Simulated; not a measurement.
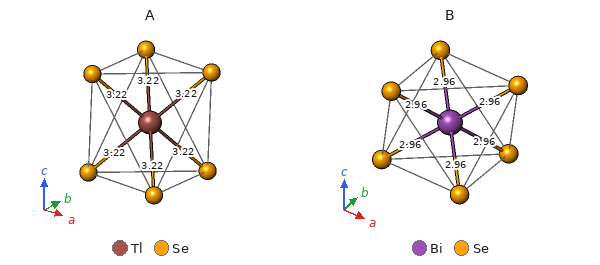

Sites of one shape (octahedron) in TlBiSe2, R-3m. Continuous shape measures are computed against ideal polyhedra (0 is ideal; above about 3 the distortion is strong). Origin: coordinates from a relaxation with DFT, PBE-D3(BJ), plane waves, PAW.

**Rank the polyhedra from the most regular to the most distorted, by the shape measure S.**

B (BiSe6, S = 0.05, bonds 2.96 Å), A (TlSe6, S = 0.80, bonds 3.22 Å).

Run time: a run of the PBE-D3(BJ) relaxation behind this (4 atoms in its input) took 22 s of wall time on 2 threads of Arm Neoverse V1, with a peak memory of 0.47 GiB. The host was shared, and the program was a development build.
